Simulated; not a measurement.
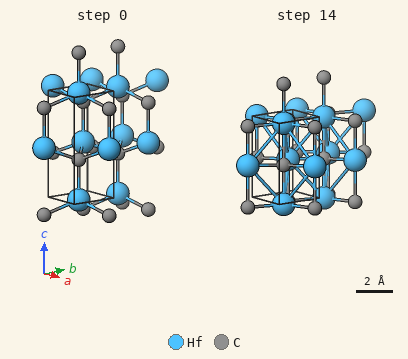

The structure of a crystal of HfC (a generated structure, set up in P6_3mc) (coarse preliminary run) before (left) and after (right) a relaxation, at one scale.

A ball-and-stick model of the cell of the calculation, repeated 1 × 2 × 1 with one cell outlined, seen slightly off an axis.

Case: Si → Hf on all its sites, cell and atoms relaxed.

Level of theory: DFT PBE, scalar-relativistic, plane waves, PAW. Set-up: plane-wave cutoff 420 eV; k-point mesh 6 × 6 × 4; occupations gaussian; smearing width 0.1 eV; no spin polarisation; cell and atoms relaxed; force threshold 0.05 eV/Å; at most 60 steps.

What changed between the two?

Answer. The energy falls by 437 meV per atom in 9 accepted moves (14 points after the start). Largest force component: 0.3 eV/Å at the start, 0.00078 eV/Å at the end. Pressure: −18.81 GPa at the start and −0.09 GPa at the end. The line search rejected the trial steps at points 6, 7, 9, 11 of the run, counted from 0. The SCF was repeated once at an unchanged geometry on a basis and grid sized afresh for the cell, which shifted the energy by 0.5 meV per atom at most. The largest moves relative to the cell, 0.25 Å, are those of Hf and C atoms. By element the largest moves are Hf 0.25 Å, C 0.25 Å. Cell: a = b 3.744 → 3.847 Å (+2.8 %), c 6.144 → 4.658 Å (−24.2 %). Volume −19.9 %. Some distances before and after: C–Hf 3.835 → 2.402 Å, Hf–Hf 3.756 → 3.218 Å, C–Hf 2.292 → 2.222 Å, C–Hf 2.309 → 2.256 Å. New near contacts form: C–Hf (3.83 → 2.40 Å). Among the angles between lasting bonds that change: C–Hf–C 109.4° → 91.9°, Hf–C–Hf 109.4° → 91.9°, C–Hf–C 109.5° → 119.9°. The space group stays P6_3mc (No. 186).

Run time: the PBE cell relaxation behind this (4 atoms in its input) took 98 s on one thread of Intel Xeon Platinum 8259CL (Skylake/Cascade Lake), with a peak memory of 0.41 GiB. Launch command: `dft run input.yaml --threads 1 --pin off --max-ram 2560MiB --backend cpu --events-out ev --progress --plain --runs-dir out`. The host was shared, so the time is rough. The program was a development build.
